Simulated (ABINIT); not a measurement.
This input was run:

```
# Datasets: ground state, then fixed potential
ndtset 2

# Pseudopotentials
pp_dirpath "./"
pseudos "Mo.GGA_PBE-JTH.xml, Se.GGA_PBE-JTH.xml"

# Structure
acell 3*1.0
rprim
     3.1370747462     1.8111909492    12.9631175411
    -3.1370747462     1.8111909492    12.9631175411
     0.0000000000    -3.6223818984    12.9631175411
ntypat 2
znucl 42 34
natom 3
typat 1 2 2
xred
     0.6667599600     0.6667599600     0.6667599600
     0.2530624500     0.2530624500     0.2530624500
     0.4138445900     0.4138445900     0.4138445900

# Plane-wave basis
ecut 408.170794 eV
pawecutdg 30.0
pawxcdev 0

# Exchange and correlation
ixc -116133

# Bands and occupations
occopt 3
tsmear 0.05 eV

# SCF cycle
nstep 100

# Output
iomode 3
prtwf 0
prteig 0
prtebands 0
prtden1 1

# Dataset 1
kptopt1 1
ngkpt1 9 9 9
nshiftk1 1
shiftk1 0.0 0.0 0.0
nband1 17
tolvrs1 1.0e-9

# Dataset 2: bands along G-L-B1
iscf2 -2
getden2 1
nband2 23
nbdbuf2 4
tolwfr2 1.0e-11
kptopt2 -2
ndivsm2 5
prteig2 1
kptbounds2
     0.0000000000     0.0000000000     0.0000000000
     0.5000000000     0.0000000000     0.0000000000
     0.5000000000     0.1796808914    -0.1796808914
```

System: MoSe₂, space group R3m, 3 atoms in the primitive cell.

Level of theory: PBEsol, JTH PAW PBE v2.0, no spin polarisation, no spin-orbit coupling, 9×9×9 k mesh, 408 eV cutoff, Fermi-Dirac smearing of 0.05 eV; code ABINIT 10.8.3 (patched build).

What will the band structure look like? The path is Γ–L–B1.

The material is gapped. The gap along this path is 1.47 eV and direct: both edges lie at B1. Points of the k mesh off the path narrow it to 1.17 eV. The top valence level at B1 is a single band, not degenerate (spin aside). The top valence band spans 1.0 eV and the lowest conduction band 1.4 eV. The direct gaps are 2.55 eV at L, 1.47 eV at B1 and 3.38 eV at Γ.

The PAW data sets were made with another functional. Spin-orbit coupling is left out, which matters for Mo and Se. LDA, GGA and most meta-GGA functionals understate gaps. In reduced coordinates of the cell that was run, L is (0.5, 0, 0) and B1 is (0.5, 0.18, −0.18).

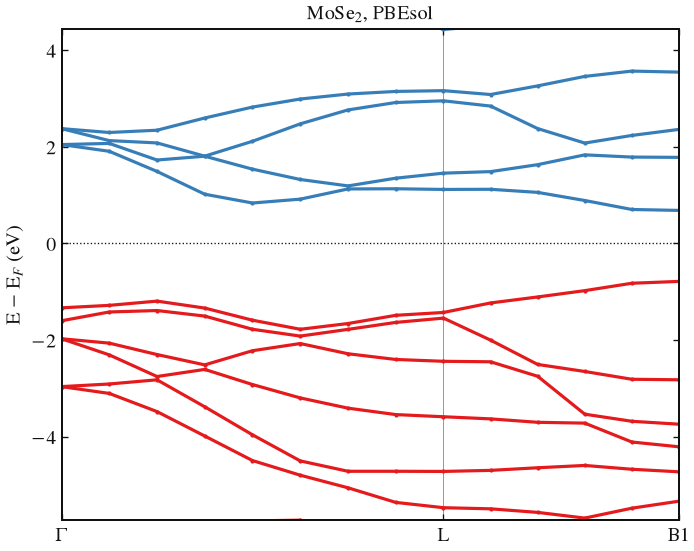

Band structure. Energies are counted from the Fermi level.

Run time: the PBEsol band structure behind this (3 atoms in its input) took 3.9 min on one thread of Arm Neoverse V1. Launch command: `abinit run.abi > log 2>&1`. The host was shared, so the time is rough.
